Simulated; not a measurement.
## Run report: W2C, single-point calculation (part 1 of 2)

W2C (slab, 27 atoms in the cell), computed with DFT PBE, scalar-relativistic, plane waves, PAW, no spin polarisation.

The structure derives from a Materials Project entry. Figures and captions count atoms from 1; the log counts them from 0 in places.

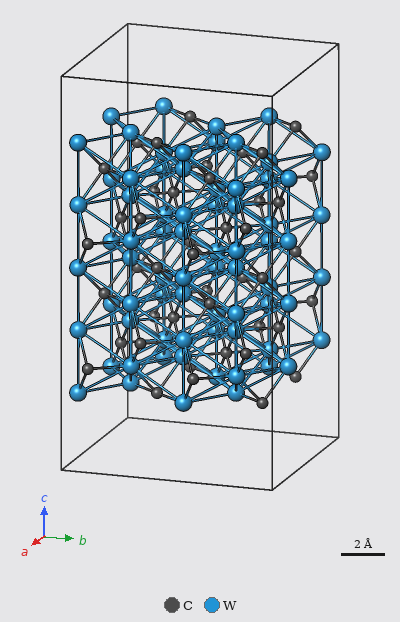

Fig. 1: The structure (ball-and-stick view of the 2 × 2 repeat of the cell, with the vacuum cut short, seen slightly off an axis).

## The input
```yaml
crystal:
  lattice:
    - [4.746573408, 0.0, 0.0]
    - [0.0, 5.2274828764, 0.0]
    - [0.0, 0.0, 27.2012158185]
  atoms:
    - { symbol: C, position: [0.5, 0.75, 0.2757229695] }
    - { symbol: W, position: [0.7554717512, 0.0810363778, 0.276084454] }
    - { symbol: W, position: [0.2445282488, 0.4189636222, 0.276084454] }
    - { symbol: W, position: [0.2554717512, 0.9189636222, 0.3328442806] }
    - { symbol: W, position: [0.7445282488, 0.5810363778, 0.3328442806] }
    - { symbol: C, position: [0.0, 0.25, 0.3332057651] }
    - { symbol: C, position: [0.0, 0.75, 0.3877711136] }
    - { symbol: W, position: [0.2554717512, 0.4189636222, 0.3881325982] }
    - { symbol: W, position: [0.7445282488, 0.0810363778, 0.3881325982] }
    - { symbol: W, position: [0.7554717512, 0.5810363778, 0.4448924247] }
    - { symbol: W, position: [0.2445282488, 0.9189636222, 0.4448924247] }
    - { symbol: C, position: [0.5, 0.25, 0.4452539092] }
    - { symbol: C, position: [0.5, 0.75, 0.4998192577] }
    - { symbol: W, position: [0.7554717512, 0.0810363778, 0.5001807423] }
    - { symbol: W, position: [0.2445282488, 0.4189636222, 0.5001807423] }
    - { symbol: W, position: [0.2554717512, 0.9189636222, 0.5569405688] }
    - { symbol: W, position: [0.7445282488, 0.5810363778, 0.5569405688] }
    - { symbol: C, position: [0.0, 0.25, 0.5573020533] }
    - { symbol: C, position: [0.0, 0.75, 0.6118674018] }
    - { symbol: W, position: [0.2554717512, 0.4189636222, 0.6122288864] }
    - { symbol: W, position: [0.7445282488, 0.0810363778, 0.6122288864] }
    - { symbol: W, position: [0.7554717512, 0.5810363778, 0.6689887129] }
    - { symbol: W, position: [0.2445282488, 0.9189636222, 0.6689887129] }
    - { symbol: C, position: [0.5, 0.25, 0.6693501974] }
    - { symbol: C, position: [0.5, 0.75, 0.723915546] }
    - { symbol: W, position: [0.7554717512, 0.0810363778, 0.7242770305] }
    - { symbol: W, position: [0.2445282488, 0.4189636222, 0.7242770305] }
basis:
  ecutwfc: 420
kpoints:
  mp_grid: { grid: [7, 7, 1] }
hamiltonian:
  xc: pbe
scf:
  occupations: { method: gaussian, width: 0.1 }
output:
  forces: true
  stress: true
  eigenvalues: true
  write_density: true
  write_potential: true
  elf: true
  volumetric_format: npy
efield:
  axis: 3
  dipole_correction: true
```

Command:
```bash
dft run input.yaml --threads 4 --pin off --max-ram 10240MiB --backend cpu --events-out ev --progress --plain --runs-dir out
```

## Log
```
Engine: dft, aarch64-unknown-linux-gnu
Pseudopotentials: kind: paw
Pseudopotential: C, paw, valence charge 4, recommended cutoff 420 eV (normal), C.paw
Pseudopotential: W, paw, valence charge 14, recommended cutoff 420 eV (normal), W.paw
Functional definition: PBE
  parameter kappa = 0.804
  parameter beta = 0.06672455060314922
  exchange = pbe_x(kappa = kappa, mu = beta*pi^2/3)
  correlation = pbe_c(beta = beta)
Crystal: 27 atoms, lattice volume = 674.934 Å³
Basis set: ecut = 420 eV, 13161 PW (Γ), exchange–correlation on 64×72×384 points (8 copies of the dense FFT grid, shifted against one another)
Bands: 173, of which v1, the nominal top of the filled ones, is band 144 counted from 1 (143 counted from 0)
Symmetry: 2 space group operations
Space group: P2 (ITA 3), of the structure as read, at distance tolerance 8.8e-5 Å
k-points: 25 of 49
Non-local potential: C, projectors of the file, l = 0: 2, l = 1: 2, l = 2: 1
Non-local potential: W, projectors of the file, l = 0: 3, l = 1: 2, l = 2: 2, l = 3: 1
PAW form: soft (Blöchl's): semilocal exchange-correlation on the pseudo side does not see the compensation charge
PAW one-centre angular grid: C, 110 points (default); XC on 64 Gauss nodes
PAW one-centre angular grid: W, 590 points (default); XC on 64 Gauss nodes
Initial density: superposition of atomic densities (neutral atoms: chi_scale 0, normalization atom), corrected by the library's trained network
Initial wavefunctions: pseudopotential atomic-orbital guess
Functional: x = pbe(κ = 0.804, μ = 0.2195149727645171), c = pbe(β = 0.06672455060314922)
SCF iter   1: F=—  HF=-189174.224683 eV  |F-HF|=—  |Δ(HF+E_count)|=         —  Δρ=5.52e-3  dr2=4.63e-1  ethr=1.77e-3  p=-0.011 e·Å  D=-2.97e-3 V/Å  ΔV_dip=0.08 eV  dr2_dipole=1.34e-1  V_vac-E_F(+/−)=4.53/4.45 eV  ⟨swp⟩=9.1  Hψ=21096  notcnv=0
efield: sawtooth ramp at fractional position 0.9500 (placed from the atoms, in the widest stretch of the axis that holds none; the zero of the levels goes with the place), width 0.1000; the density the first Hamiltonian is built on has a dipole p = -0.011 e·Å; the dipole correction subtracts the counter field D = -2.97e-3 V/Å, which shifts the + side's vacuum level by +0.08 eV against the − side's; the planar-averaged density in the ramp window peaks in size at 2.2e-5 e/Å³
preconditioner: auto → LDOS  [metal: Δε(μ)=0.007 eV  Ē_g=6.323 eV  σ=0.100 eV  W_gap=0.04  n_scr=140 (ndim 8)  ℏωp=17.2 eV  f_vac=0.431  D(μ)=19.86/eV (n_scr^D=138)  β→1.0]
SCF iter   2: F=—  HF=-189174.222482 eV  |F-HF|=—  |Δ(HF+E_count)|=   2.20e-3  Δρ=2.47e-3  dr2=5.64e-2  ethr=1.61e-4  p=-0.009 e·Å  D=-2.30e-3 V/Å  ΔV_dip=0.06 eV  dr2_dipole=7.77e-3  V_vac-E_F(+/−)=4.50/4.44 eV  ⟨swp⟩=2.0  Hψ=6832  notcnv=0  defer=125
SCF iter   3: F=—  HF=-189174.216591 eV  |F-HF|=—  |Δ(HF+E_count)|=   5.89e-3  Δρ=9.03e-4  dr2=1.08e-2  ethr=1.96e-5  p=-0.005 e·Å  D=-1.26e-3 V/Å  ΔV_dip=0.03 eV  dr2_dipole=3.41e-4  V_vac-E_F(+/−)=4.49/4.45 eV  ⟨swp⟩=3.2  Hψ=7090  notcnv=0  defer=125
SCF iter   4: F=—  HF=-189174.214603 eV  |F-HF|=—  |Δ(HF+E_count)|=   1.99e-3  Δρ=2.07e-4  dr2=7.78e-4  ethr=3.76e-6  p=-0.004 e·Å  D=-1.11e-3 V/Å  ΔV_dip=0.03 eV  dr2_dipole=3.47e-4  V_vac-E_F(+/−)=4.49/4.46 eV  ⟨swp⟩=2.6  Hψ=5923  notcnv=0  defer=125
SCF iter   5: F=—  HF=-189174.214795 eV  |F-HF|=—  |Δ(HF+E_count)|=   1.92e-4  Δρ=1.01e-4  dr2=1.51e-4  ethr=2.70e-7  p=-0.003 e·Å  D=-8.80e-4 V/Å  ΔV_dip=0.02 eV  dr2_dipole=1.46e-5  V_vac-E_F(+/−)=4.49/4.47 eV  ⟨swp⟩=3.0  Hψ=7213  notcnv=0  defer=125
SCF iter   6: F=—  HF=-189174.214802 eV  |F-HF|=—  |Δ(HF+E_count)|=   6.29e-6  Δρ=2.16e-5  dr2=6.07e-6  ethr=5.25e-8  p=-0.003 e·Å  D=-7.97e-4 V/Å  ΔV_dip=0.02 eV  dr2_dipole=2.22e-7  V_vac-E_F(+/−)=4.49/4.47 eV  ⟨swp⟩=3.5  Hψ=7635  notcnv=0  defer=125
SCF iter   7: F=—  HF=-189174.215660 eV  |F-HF|=—  |Δ(HF+E_count)|=   8.58e-4  Δρ=8.53e-6  dr2=1.24e-6  ethr=2.11e-9  p=-0.003 e·Å  D=-7.85e-4 V/Å  ΔV_dip=0.02 eV  dr2_dipole=6.57e-9  V_vac-E_F(+/−)=4.49/4.47 eV  ⟨swp⟩=3.2  Hψ=8602  notcnv=0  defer=9
SCF iter   8: F=—  HF=-189174.215661 eV  |F-HF|=—  |Δ(HF+E_count)|=   7.55e-7  Δρ=3.57e-6  dr2=2.06e-7  ethr=4.30e-10  p=-0.003 e·Å  D=-7.80e-4 V/Å  ΔV_dip=0.02 eV  dr2_dipole=1.09e-8  V_vac-E_F(+/−)=4.49/4.47 eV  ⟨swp⟩=3.7  Hψ=7769  notcnv=0  defer=9
SCF iter   9: F=-189174.215661 eV  HF=-189174.215661 eV  |F-HF|=1.66e-9  |Δ(HF+E_count)|=   6.08e-8  Δρ=9.14e-7  dr2=1.22e-8  ethr=3.47e-11  p=-0.003 e·Å  D=-7.77e-4 V/Å  ΔV_dip=0.02 eV  dr2_dipole=4.44e-10  V_vac-E_F(+/−)=4.49/4.47 eV  ⟨swp⟩=21.8  Hψ=38899  notcnv=0
SCF 1 converged in 9 iterations: F = -189174.215661 eV  dr2 = 1.22e-8
  greatest PAW one-centre occupation: 1.000 electrons in one spin orbital (limit 2), on the W atom at site 4 (counted from 0), in its partial waves of l = 0
```

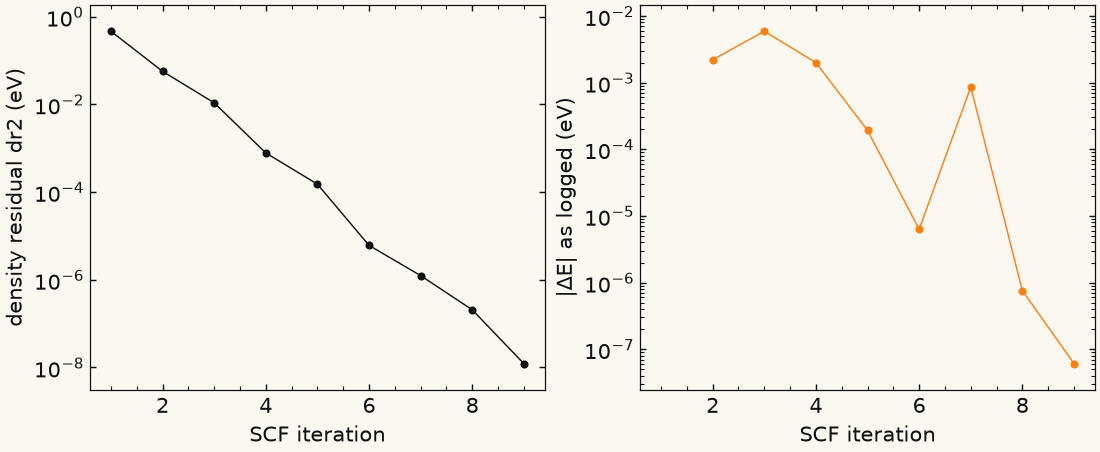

Fig. 2: Convergence of the self-consistent field: density residual dr2 and size of the energy change against the SCF iteration. The residual falls at every step.

```
WARN: The output density's exchange-correlation potential varies sharply where the density is thin. Do not read a vacuum level from v_tot or v_xc, or from such a field of the output density. On a cell that repeats whose density bears no net charge and no dipole along the vacuum's axis use v_es (v_loc + v_h of the components); under efield.dipole_correction with no amplitude use v_es + v_field, which holds any external_charges[].barrier, or the levels of the report's work_function block, which leave it out; under a non-zero efield.amplitude the vacuum is tilted and has no level; on a cell that repeats and bears such a dipole with no correction it is tilted too, and efield.dipole_correction with no amplitude gives each side of its ramp a level where efield: is served; in a cell that repeats whose density bears a net charge (total_charge, or a fill off its count) it is curved and has none; of a slab under crystal.periodic whose density bears no net charge use v_es, which has a level on each side, short of where the two are joined; of another it falls or rises all the way out and has none; of a slab beside external_charges read slab_vacuum_level instead, which it has where they leave it neutral. The grid or the basis barely resolves most such structure, and the values can differ between equally converged runs; as a rule a tighter scf.convergence.dr2_threshold does not remove it. Where the density itself ripples (under the LDA too) a higher basis.ecutwfc lessens it. The files hold the spikes' plane waves up to the density's cutoff. Files: v_tot_of_output_density and the like, and their columns of v_z.tsv (output.write_potential); v_xc_of_output_density and the like, and their columns of v_comp_z.tsv (output.write_potential_components). Measured: with its Gaussian average of σ = 0.25 Å subtracted twice, the exchange-correlation potential is over 0.1 eV at 627 of the grid points where the equally averaged density (valence and model cores) is under 1e-3 e/Å³, and 0.341 eV at the most among them, at an averaged density of 8.6e-8 e/Å³. See output.write_potential in the manual, Limitations
SCF converged after 9 iterations
Free energy (F): -189174.215661 eV
Harris-Foulkes:  -189174.215661 eV  (|F-HF|=1.66e-9)
Internal energy: -189174.114183 eV  (E = F + TS)
E sigma→0 (E₀):  -189174.164922 eV
Entropy (-TS):   -0.101478 eV (-3.758 meV/atom)
Fermi energy:    8.539883 eV
Dipole field:    D = -0.000792 V/Å  (p = -0.002955 e·Å, saw-weighted, corrected)
Work function:   Φ+ = 4.4937 eV   Φ− = 4.4722 eV
Levels:          The Fermi level and band energies are counted from a zero that moves with the ramp; work functions are not
--- Per-component energies (eV) ---
  E_band       = -5106.186300
  E_kinetic    = 8889.471446
  E_local      = -350236.090742  (includes V_loc(G=0)·N_el)
  E_nonlocal   = 246.843783
  E_hartree    = 171560.566108
  E_xc         = -5227.575937
  E_vxc        = -4821.129729  (∫ρ·V_xc dr)
  E_paw        = -155014.029608  (= ΣΔE_a)
  E_vpaw       = -2306.441148  (= ΣTr[D̂ρ^β])
  E_aug_tail   = -0.001087  (compensation charges beyond the density's cutoff)
  E_efield     = 0.000001  (sawtooth field / dipole correction)
  E_vefield    = 0.003122  (∫n·V_field dr)
  E_ewald      = 140606.701854
  E_smearing   = -0.101478  (= −TS)
  E_closure    = -0.000000  (closes the sum)
  Σ components = -189174.215661   (vs F -189174.215661, Δ=0.00e0)
--- Forces (eV/Å), atoms counted from 1 ---
  atom   1  C      0.00000000     0.00000000    -0.75099999
  atom   2  W     -1.69778713    -0.33913863     1.85181647
  atom   3  W      1.69778713     0.33913863     1.85181647
  atom   4  W     -0.10325605     0.22972140    -0.52262446
  atom   5  W      0.10325605    -0.22972140    -0.52262446
  atom   6  C      0.00000000     0.00000000    -0.92570973
  atom   7  C      0.00000000     0.00000000     0.11088320
  atom   8  W     -0.04825220     0.03546921    -0.51136050
  atom   9  W      0.04825220    -0.03546921    -0.51136050
  atom  10  W      0.06392799     0.02284358    -0.09492530
  atom  11  W     -0.06392799    -0.02284358    -0.09492530
  atom  12  C      0.00000000     0.00000000     0.03751522
  atom  13  C      0.00000000     0.00000000    -0.05491424
  atom  14  W     -0.03419350     0.00857238     0.11604893
  atom  15  W      0.03419350    -0.00857238     0.11604893
  atom  16  W     -0.02686063    -0.17158174    -0.12203034
  atom  17  W      0.02686063     0.17158174    -0.12203034
  atom  18  C      0.00000000     0.00000000     0.00081643
  atom  19  C      0.00000000     0.00000000     0.16233058
  atom  20  W      0.15716093    -0.19737215     0.30247054
  atom  21  W     -0.15716093     0.19737215     0.30247054
  atom  22  W      0.46846496     0.03898901     0.84492461
  atom  23  W     -0.46846496    -0.03898901     0.84492461
  atom  24  C      0.00000000     0.00000000     1.32766748
  atom  25  C      0.00000000     0.00000000     1.19653237
  atom  26  W     -0.41811648    -0.53503865    -2.41637508
  atom  27  W      0.41811648     0.53503865    -2.41637508
  max |Σ_I F_I| component: 1.10e-5 eV/Å
--- Stress (GPa, compression-positive) ---
       -4.266907      -1.471556       0.000000
       -1.471556      -3.740245       0.000000
        0.000000       0.000000      -2.936325
  P = ⅓ Tr σ = -3.6478 GPa (-36.478 kbar)
--- Band table (eV; the first three rows and the last of 25) ---
```

Timing: the PBE single point behind this (27 atoms in its input) needed 2.9 min on 4 threads of Arm Neoverse V1, with a peak memory of 3.5 GiB. The host was shared, and the program was a development build.
